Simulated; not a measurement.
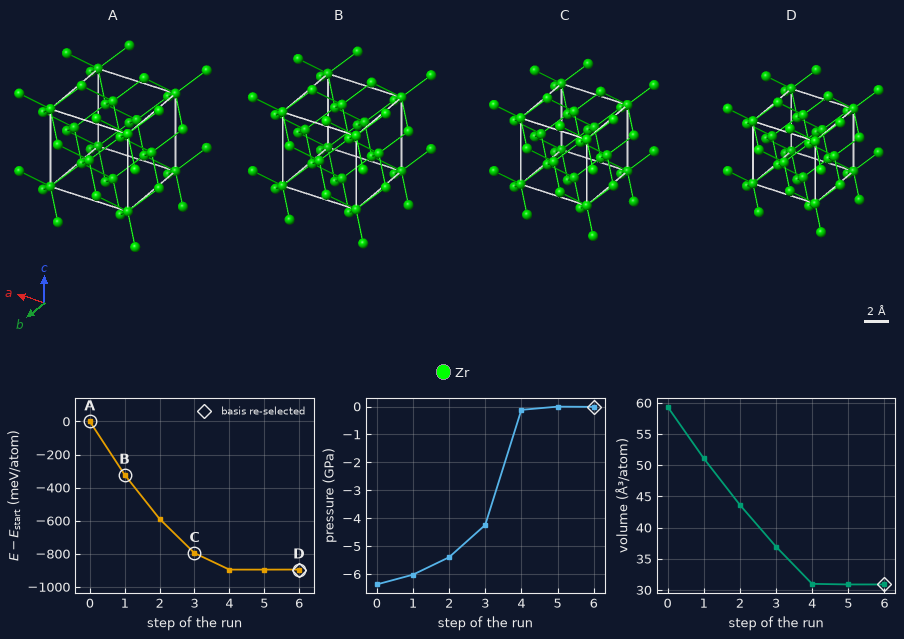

Frames of a relaxation of solid Zr (a generated structure, set up in Fd-3m), marked on the history of the run. The picture is a ball-and-stick view of the conventional cell (4 times the calculation's cell), seen from a free direction. Lengths and directions refer to the drawn axes.

All numbers below come from DFT PBE, scalar-relativistic, plane waves, PAW; settings changed.

Input
```yaml
crystal:
  lattice:
    - [0.0, 3.9019035256, 3.9019035256]
    - [3.9019035256, 0.0, 3.9019035256]
    - [3.9019035256, 3.9019035256, 0.0]
  atoms:
    - { symbol: Zr, position: [0.0, 0.0, 0.0] }
    - { symbol: Zr, position: [0.25, 0.25, 0.25] }
basis:
  ecutwfc: 420
kpoints:
  mp_grid: { grid: [10, 10, 10] }
hamiltonian:
  xc: pbe
scf:
  occupations: { method: gaussian, width: 0.1 }
  algorithm: density_mixing
output:
  forces: true
  eigenvalues: true
  stress: true
relax:
  adjacent_minimum: "off"
  f_tol: 0.01
  max_steps: 60
  cell: { stress_tol: 0.1 }
```

Run as
```bash
dft run input.yaml --threads 1 --pin off --max-ram 2560MiB --backend cpu --events-out ev --progress --plain --runs-dir out
```

### What happens along the run?

After 5 accepted moves (6 points after the start) the energy has fallen by 895 meV per atom. All forces vanish by symmetry, so only the cell relaxes. Pressure: −6.37 GPa at the start and −0.01 GPa at the end. At 1 point the geometry stayed and the basis and grid were re-selected for the new cell (energy shift of 0.4 meV per atom at most each time). The atoms keep their places relative to the cell (all moves are under 0.005 Å). Cell: a = b = c 7.804 → 6.276 Å (−19.6 %). Volume −48.0 %. Some distances before and after: Zr1–Zr2 3.379 → 2.718 Å. The space group stays Fd-3m (No. 227). Energy changes below include the shifts from bases selected anew. From step 0 to 1: volume −13.9 %, energy −322 meV per atom. From step 1 to 3: volume −27.7 %, energy −473 meV per atom. From step 3 to 6: volume −16.4 %, energy −99.7 meV per atom.

```csv
step,"E − E(0), meV/atom","pressure, GPa","volume, Å³/atom",note
0,0.00,-6.37,59.406,
1,-322.41,-6.02,51.134,
2,-588.67,-5.39,43.669,
3,-795.13,-4.24,36.968,
4,-895.17,-0.12,30.990,
5,-895.21,0.00,30.897,
6,-894.80,-0.01,30.897,"same geometry, new basis"
```

Run time: the run behind this (2 atoms in its input) took 22 s of wall time on one thread of AMD EPYC 7R43 (Zen 3), with a peak memory of 0.48 GiB. The host was shared with other jobs. The program was a development build.
